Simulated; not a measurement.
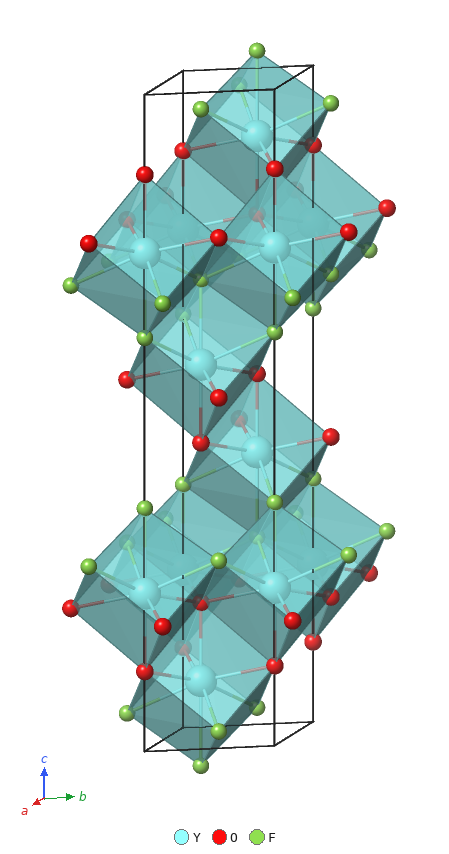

View slightly off an axis, drawn as a polyhedral model. The frame is the conventional unit cell; atoms at its boundary are shown with their periodic copies. Some atoms of the next cells are drawn as well.

YOF, space group R-3m (No. 166), a = 3.820 Å, b = 3.820 Å, c = 19.109 Å, α = 90.00°, β = 90.00°, γ = 120.00°. The model was built from a structure as deposited in the Crystallography Open Database. Earlier steps of the study may have refined or changed the cell and positions. It was the input of a calculation with the program.

This one geometry was computed with an electronic-structure code (DFT, plane waves, PAW) at four levels of theory: PBEsol, PBE with spin-orbit coupling, r2SCAN and PBE.

> Which level gives the highest pressure at this volume, and what does that say about its equilibrium volume?

Highest: PBE with spin-orbit coupling (0.0 GPa) and PBE (0.0 GPa), which points to the largest equilibrium volume. Lowest, with the smallest volume: PBEsol (-5.2 GPa). Levels within 0.5 GPa of each other can't be told apart.

> How does the band gap change with the level of theory?

PBEsol: a gap of 4.89 eV, direct; PBE with spin-orbit coupling: a gap of 4.98 eV, direct; PBE: a gap of 4.98 eV, direct; r2SCAN: a gap of 5.45 eV, direct.

> Collect the results in a table.

| level | cutoff (eV) | k-mesh of the run's cell | gap (eV) | pressure (GPa) |
| --- | --- | --- | --- | --- |
| PBEsol | 420 | 6×6×6 | 4.89 | -5.2 |
| PBE with spin-orbit coupling | 420 | 6×6×6 | 4.98 | 0.0 |
| r2SCAN | 500 | 6×6×6 | 5.45 | -3.0 |
| PBE | 420 | 6×6×6 | 4.98 | 0.0 |

Gaps are taken on the k-mesh or band path of each run.

Wall-clock times with 6 atoms in the input: PBE single point, 58 s; PBEsol single point, 68 s; PBE single point with spin-orbit coupling, 97 s; r2SCAN single point, 2.1 min. They ran on one thread of Arm Neoverse V1 or Intel Xeon at 2.7 GHz. Launch command: `dft run input.yaml --threads 1 --pin off --max-ram 2560MiB --backend cpu --events-out ev --progress --plain --runs-dir out`. This isn't a like-for-like benchmark. The hosts were shared, so the times are rough. The program was a development build.
